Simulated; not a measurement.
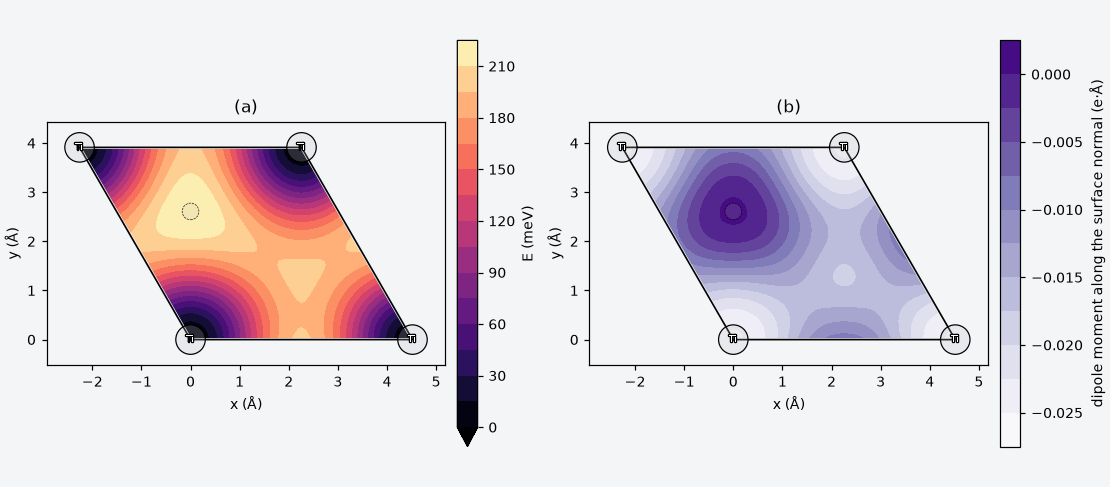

CO on a Ti(111) slab cut from the Im-3m phase, its upper half relaxed before the scan (6 atoms of substrate and one adsorbate in a 1 × 1 cell). CO (O end down) is moved over the surface cell at a fixed height above a rigid substrate; the origin of the map has the adsorbate above Ti6; the height is held at 2.70 Å. Places are given modulo a cell vector. The map is drawn in real space over the plane of the surface. The scan uses a 6 × 6 grid; 10 points were computed and 26 follow by symmetry. Energies: meV, counted from the lowest grid point. With one adsorbate in each 1 × 1 cell, its nearest image is 4.5 Å away, so neighbouring adsorbates interact. At a fixed height the lowest place need not be the adsorption site. The runs have no spin polarisation; a magnetic state may lie lower. All numbers below come from DFT PBE+D3(BJ), scalar-relativistic, plane waves, PAW. Settings: cutoff 420 eV, k-mesh 6×6×1, gaussian smearing 0.1 eV, no spin polarisation.

Panel (a) is the energy; panel (b) is the computed dipole moment along the surface normal, in e·Å.

In the figure: filled contours, labelled circles for the atoms of the top layer and small ones for the second layer, the outline of one cell of the plane. Between grid points the surface is interpolated.

Q: How does the dipole moment along the surface normal vary over the map, and what is it at the lowest grid point?

A: It runs from −0.03 e·Å at the top site over a surface Ti atom, (0/6, 0/6) of the cell vectors to 0.00 e·Å at a threefold hollow over a second-layer Ti atom, (2/6, 4/6) of the cell vectors. At the lowest grid point, the top site over a surface Ti atom, (0/6, 0/6) of the cell vectors, it is −0.03 e·Å.

PAW datasets: the set soft_1.

The run behind this (8 atoms in its input) took 12 min of wall time on one thread of AMD EPYC 7R43 (Zen 3). Launch command: `dft run input.yaml --threads 1 --pin off --max-ram 3072MiB --backend cpu --events-out ev --progress --plain --runs-dir out`. The host was shared, and the program was a development build.
